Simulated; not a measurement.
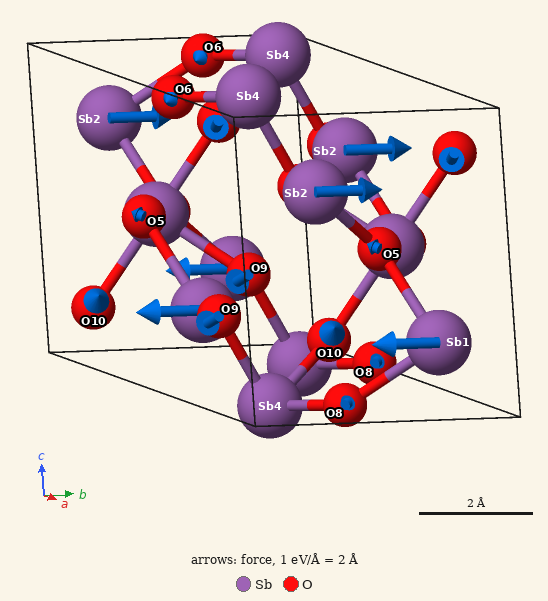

Starting geometry of solid SbO2 (built on the database structure type) with the computed forces as blue arrows. Style: ball-and-stick. Shown: the conventional cell (2 times the calculation's cell), slightly off an axis. Lengths and directions refer to the drawn axes.

Theory: DFT, r2SCAN, plane waves, PAW.

The input:
```yaml
crystal:
  lattice:
    - [6.115252463, -2.463415267, 0.0423526441]
    - [6.115252463, 2.463415267, 0.0423526441]
    - [-1.3158136321, 0.0, 5.3680523321]
  atoms:
    - { symbol: Sb, position: [0.2877442499, 0.7122557501, 0.25] }
    - { symbol: Sb, position: [0.7122557501, 0.2877442499, 0.75] }
    - { symbol: Sb, position: [0.0, 0.5, 0.5] }
    - { symbol: Sb, position: [0.5, 0.0, 0.0] }
    - { symbol: O, position: [0.3206171699, 0.4911043889, 0.5343600056] }
    - { symbol: O, position: [0.5088956111, 0.6793828301, 0.9656399944] }
    - { symbol: O, position: [0.6793828301, 0.5088956111, 0.4656399944] }
    - { symbol: O, position: [0.4911043889, 0.3206171699, 0.0343600056] }
    - { symbol: O, position: [0.775659588, 0.8469440448, 0.3103592088] }
    - { symbol: O, position: [0.1530559552, 0.224340412, 0.1896407912] }
    - { symbol: O, position: [0.224340412, 0.1530559552, 0.6896407912] }
    - { symbol: O, position: [0.8469440448, 0.775659588, 0.8103592088] }
kpoints:
  mp_grid: { grid: [6, 6, 4] }
hamiltonian:
  xc: r2scan
scf:
  occupations: { method: fermi_dirac, width: 0.02 }
relax:
  f_tol: 0.005
  cell: {}
```

> Is this structure relaxed? If not, where do the atoms go?

It isn't relaxed: the largest force vector, on Sb atoms, is 0.63 eV/Å. The final displacements have little in common with the starting forces (cosine between the two patterns 0.08). The largest moves relative to the cell, 0.12 Å, are those of O9, O10, O11 and O12. O12 goes roughly along [−1 −3 3]. Sb stays in place. The volume changes by −4.6 %, with a 12.231 → 12.125 Å (−0.9 %), b 4.927 → 4.864 Å (−1.3 %), c 5.527 → 5.405 Å (−2.2 %), β 103.4° → 104.2°. Among the contacts that change: Sb3–O10 2.006 → 1.971 Å, Sb3–O11 2.001 → 1.968 Å, Sb1–O5 2.242 → 2.209 Å, Sb1–O7 2.064 → 2.032 Å. The space group stays C2/c (No. 15). After 7 accepted moves (8 points after the start) the energy has fallen by 0.181 eV per cell of the calculation. Largest force component: 0.63 eV/Å at the start, 0.0029 eV/Å at the end. The pressure goes from −6.92 to 0.02 GPa. The SCF was repeated once at an unchanged geometry on a basis and grid sized afresh for the cell, which shifted the energy by 3.7 meV per cell of the calculation at most. Cost: 81 s on 1 × NVIDIA H100 80GB HBM3 with 2 threads of AMD EPYC 7R13 Processor (Zen 3), with other jobs on the host, peak memory 1.3 GiB.
